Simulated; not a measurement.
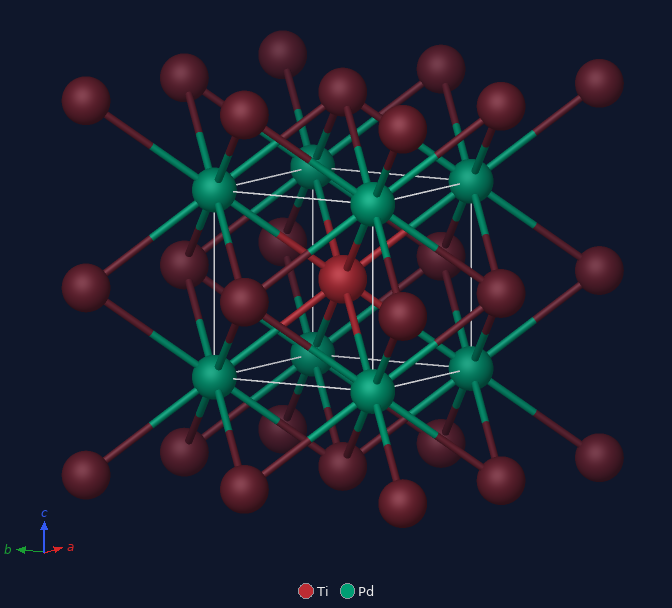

View from a general direction, drawn as a ball-and-stick model. The frame is the unit cell; atoms at its boundary are shown with their periodic copies. The bonded neighbours beyond the faces are included, in fainter colours.

TiPd, a = 3.18 Å, b = 3.18 Å, c = 3.23 Å, α = 90.00°, β = 90.00°, γ = 90.00°.

Setup: DFT PBEsol, scalar-relativistic, plane waves, PAW; plane waves to 420 eV, k-point mesh 16×16×16, Gaussian smearing of 0.15 eV, no spin polarisation.

Question: Is the electronic structure metallic or gapped?

Answer: No gap: in this calculation bands cross the Fermi level.

Question: Would the cell expand or shrink if it could?

Answer: The computed pressure is -8.9 GPa (stretched: it would shrink).

The structure comes from a structure as deposited in the Crystallography Open Database. The cell was then strained or its atoms displaced on purpose. It was run through an electronic-structure code as a DFT input.

At this level of theory the run's own cell isn't at rest (stretched, at -9 GPa), so its distances can differ from those at equilibrium, the more so the softer the solid.

The PBEsol single point behind this (2 atoms in its input) took 18 s of wall time on one thread of Arm Neoverse V1, with a peak memory of 0.46 GiB. The command was `dft run input.yaml --threads 1 --pin off --max-ram 2560MiB --backend cpu --events-out ev --progress --plain --runs-dir out`. The host was shared, and the program was a development build.
